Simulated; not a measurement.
System: LiTaO3.

```
Ta O Li
1.0
    -2.59586    4.49616    0.00000
     5.19172    0.00000    0.00000
     0.00000    0.00000  -13.92140
Ta O Li
6 18 6
Direct
  0.66667 0.33333 0.83372
  0.00000 0.00000 0.50038
  0.33333 0.66667 0.16705
  0.33333 0.66667 0.66705
  0.66667 0.33333 0.33372
  0.00000 0.00000 0.00038
  0.71623 0.04027 0.90277
  0.04956 0.70694 0.56943
  0.38289 0.37361 0.23610
  0.95973 0.67595 0.90277
  0.29306 0.34262 0.56943
  0.62639 0.00929 0.23610
  0.32405 0.28377 0.90277
  0.65738 0.95044 0.56943
  0.99071 0.61711 0.23610
  0.62639 0.61711 0.73610
  0.95973 0.28377 0.40277
  0.29306 0.95044 0.06943
  0.99071 0.37361 0.73610
  0.32405 0.04027 0.40277
  0.65738 0.70694 0.06943
  0.38289 0.00929 0.73610
  0.71623 0.67595 0.40277
  0.04956 0.34262 0.06943
  0.00000 0.00000 0.78242
  0.33333 0.66667 0.44908
  0.66667 0.33333 0.11575
  0.33333 0.66667 0.94908
  0.66667 0.33333 0.61575
  0.00000 0.00000 0.28242
```

Space group R3c.

Computed with an electronic-structure code, Kohn-Sham DFT of a periodic cell, PBE, built-in PAW.

**Predict the valence pseudo-density and electron localisation function between the atoms.**

Ta–O (1.92 Å): ρ at the midpoint is about 1.1 e/Å³; the ELF peaks at about 0.80 in the valence shell of O, 0.6 Å from its nucleus, and drops to about 0.25 between the two atoms: no shared electron pair shows on this line.
Li–O (2.07 Å): ρ at the midpoint is about 0.28 e/Å³; the ELF peaks at about 0.85 in the valence shell of O, 0.6 Å from its nucleus, and falls to about 0 next to Li: a closed-shell, largely ionic contact.
Ta–O (2.09 Å): ρ is about 0.68 e/Å³ halfway; the ELF peaks at about 0.85 in the valence shell of O, 0.6 Å from its nucleus, and drops to about 0.20 between the two atoms; no shared electron pair shows on this line.
Li–O (2.31 Å): the density is about 0.17 e/Å³ at the midpoint; the ELF peaks at about 0.85 in the valence shell of O, 0.6 Å from its nucleus, and is about 0.40 at the midpoint: a largely ionic contact.

**Metal or insulator at this level of theory?**

It is gapped, with a Kohn–Sham gap of 3.8 eV at the computed k-points (the band edges may lie off the mesh, which would make the gap smaller).

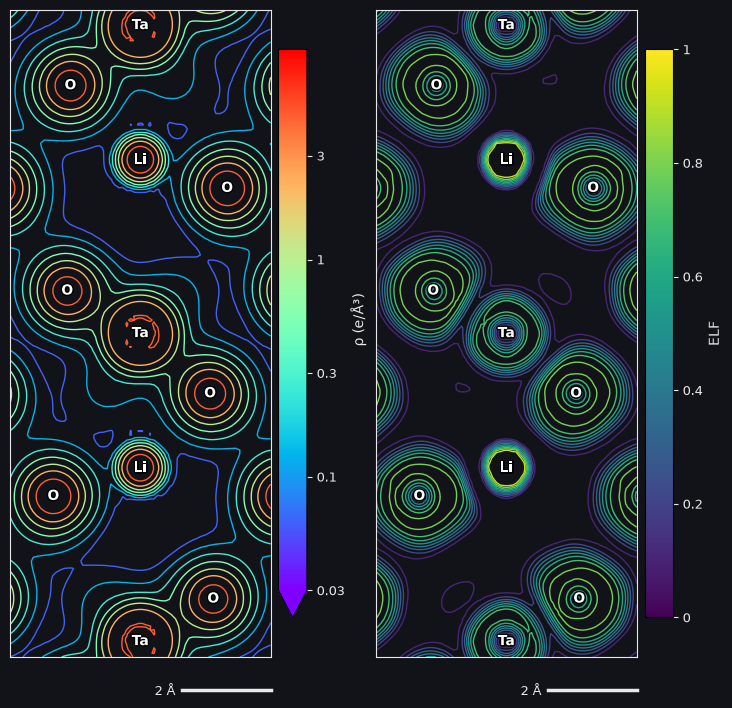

Computed valence pseudo-density and electron localisation function on the (010) plane of the conventional cell, in this order. 

Core electrons are frozen (PAW), and the valence fields are smoothed inside the atomic spheres.

Cost: the PBE cell relaxation behind this (10 atoms in its input) took 20 s (wall time) on 4 threads of Arm Neoverse V2, with a peak memory of 0.46 GiB. Launch command: `dft run input.yaml --threads 4 --pin off --max-ram 11264MiB --backend cpu --events-out ev --progress --plain --runs-dir out`. The host was shared, and the program was a development build.
